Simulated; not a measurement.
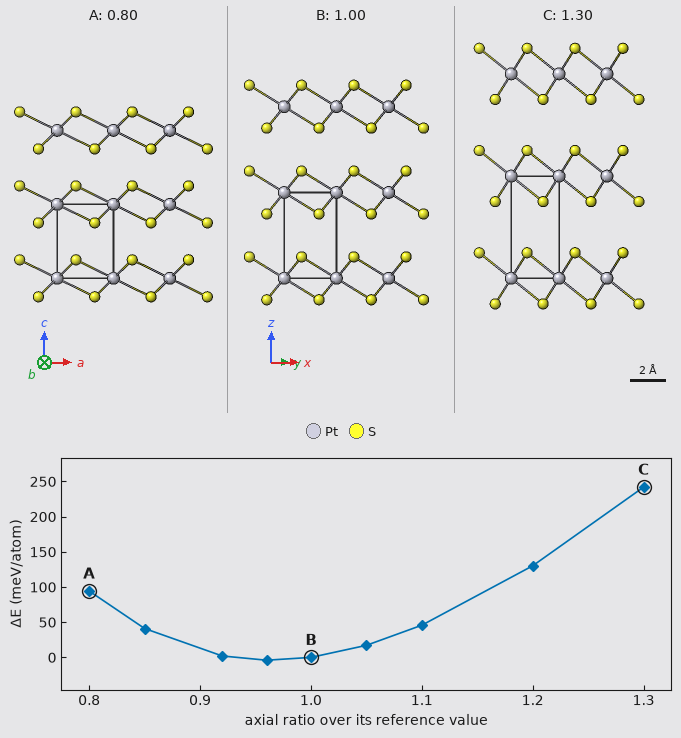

Energy scan for crystalline PtS2 (P-3m1), in which the ratio of the cell's length along z to its lengths across, counted as 1 for the reference, is changed at fixed volume (a c/a path), with the atoms kept at their fractional coordinates. x, y and z are the Cartesian axes of the input. The lettered frames are marked on the plot. A ball-and-stick model of the cell of the calculation, repeated 2 × 3 × 2 with one cell outlined, seen along the b axis.

These are results of DFT PBE, scalar-relativistic, plane waves, PAW, not measurements. Set-up: plane-wave cutoff 420 eV; k-point mesh 12 × 12 × 8; occupations gaussian; smearing width 0.05 eV; no spin polarisation. Energies (free energies at the smearing named) are counted from the cell as listed in its source, which wasn't relaxed.

### Read off the main features of the energy profile.

Of the computed points the lowest is at the relative ratio 0.96, −4.0 meV/atom. At the ends of the scan the energy is 94.3 meV/atom (0.80) and 241.9 meV/atom (1.30). The unrelaxed reference is under a pressure of 2.4 GPa. The distortion keeps the space group P-3m1. At the relative ratio 1.30 the cell of the drawing goes a 3.543 → 3.246 Å, b 3.543 → 3.246 Å, c 5.039 → 6.002 Å. The band gap on the mesh, 0.55 eV in the reference, closes at 0.80, 0.85.

Limits of the set-up: layers or molecules are held without a dispersion correction, so any spacing between them is unreliable.

Time and hardware: 9 of the runs behind this (PBE single point; inputs of 3 atoms) needed 2.8 to 3.4 s of wall time each (median 3.1 s), on one thread of Intel Xeon 6975P-C (Granite Rapids). Launch command: `dft run input.yaml --threads 1 --pin off --max-ram 2560MiB --backend cpu --events-out ev --progress --plain --runs-dir out`. The hosts were shared with other jobs. The program was a development build.
